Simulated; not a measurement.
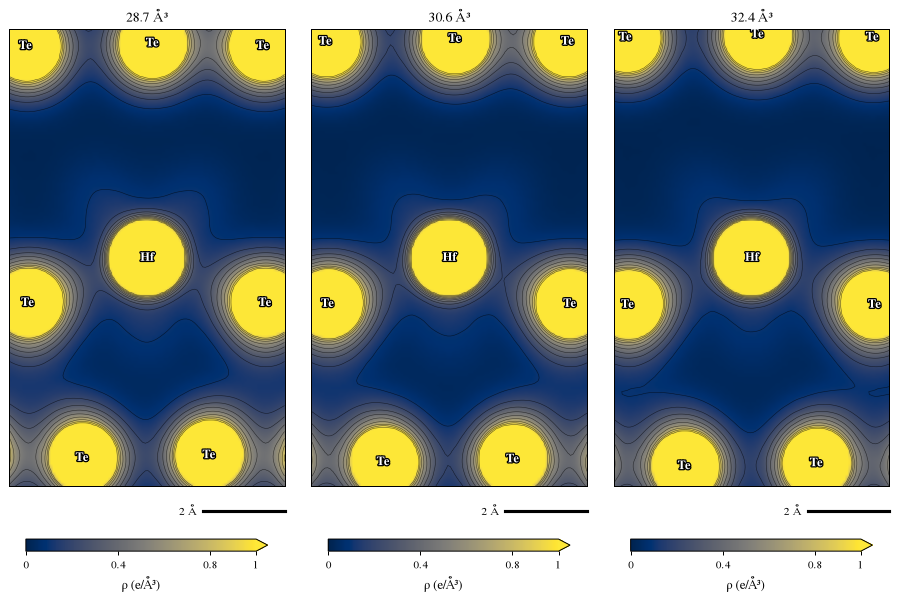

HfTe₃. The valence electron density of cells scaled evenly to different volumes (given per atom above each panel), on the (010) plane of each (indices in the axes of the cell below), at one length scale and on one colour scale.

A structure from a database of computed crystals, not necessarily the ambient phase.

Theory: Kohn-Sham DFT of a periodic cell, PBEsol, built-in PAW.

The largest cell:

```
Hf Te
1.0
     6.06339    0.00000    0.00000
     0.00000    4.06266    0.00000
    -1.44694    0.00000   10.52403
Hf Te
2 6
Direct
  0.71275 0.25000 0.84097
  0.28725 0.75000 0.15903
  0.09764 0.25000 0.32667
  0.90236 0.75000 0.67333
  0.23738 0.25000 0.95047
  0.76262 0.75000 0.04953
  0.56135 0.25000 0.32003
  0.43865 0.75000 0.67997
```

| volume (Å³/atom) | Te–Te contact in the plane (Å) | ρ at its midpoint (e/Å³) | pressure (GPa) | 
| --- | --- | --- | --- |
| 28.74 | 2.711 | 0.444 | 1.9 | 
| 30.57 | 2.768 | 0.409 | −2.2 | 
| 31.18 | 2.786 | ? | ? | 
| 32.41 | 2.822 | 0.378 | −5.2 | 

Q: Estimate the missing row, and compare with the calculation.

A: Over the known rows ln ρ falls by 1.45 per Å of Te–Te distance (a least-squares line), which gives 0.398 e/Å³ at 2.786 Å; the calculation gives 0.399 e/Å³. For the pressure, a straight line in volume between the neighbouring rows gives −3.2 GPa; the calculation gives −3.3.

Wall-clock times with 8 atoms in the input: PBEsol single point (3 runs), 11 to 13 s each; PBEsol band structure, 45 s. They ran on 4 threads of Arm Neoverse V2. Launch command: `dft run input.yaml --threads 4 --pin off --max-ram 11264MiB --backend cpu --events-out ev --progress --plain --runs-dir out`. This isn't a like-for-like benchmark. The hosts were shared with other jobs. The program was a development build.
